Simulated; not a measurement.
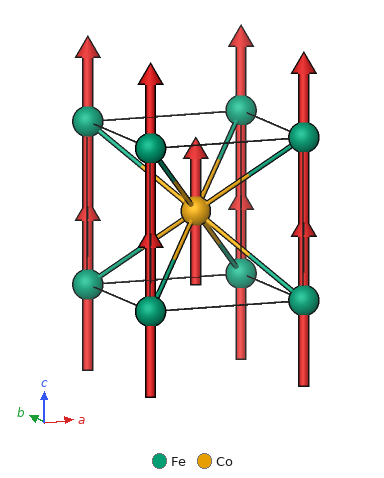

Structure drawing (ball-and-stick), viewed slightly off an axis. The parallelepiped is the simulation cell. Arrows are the site magnetic moments above 0.25 μB; longer means larger, and red and blue are up and down (without spin-orbit coupling the axis itself is arbitrary).

This is the state reached for FeCo. Electronic-structure method: DFT PBEsol, scalar-relativistic, plane waves, PAW. Parameters: plane waves to 420 eV, Brillouin-zone sampling on a 14×14×14 mesh, Gaussian smearing of 0.1 eV, collinear spins.

**Which kind of magnetic order is this?**

Ferromagnetic (within this cell). Site moments: 1 Fe +2.7 μB and 1 Co +1.8 μB. The net spin moment of the whole cell is 4.5 μB.

Source of the structure: a structure listed in the Materials Project, with elements exchanged, so it need not be a known form of the compound. A relaxation with DFT PBEsol, scalar-relativistic, plane waves, PAW gave the geometry drawn.

Run time: the PBEsol cell relaxation behind this (2 atoms in its input) took 1.9 min of wall time on one thread (processor not recorded). The program was a development build.
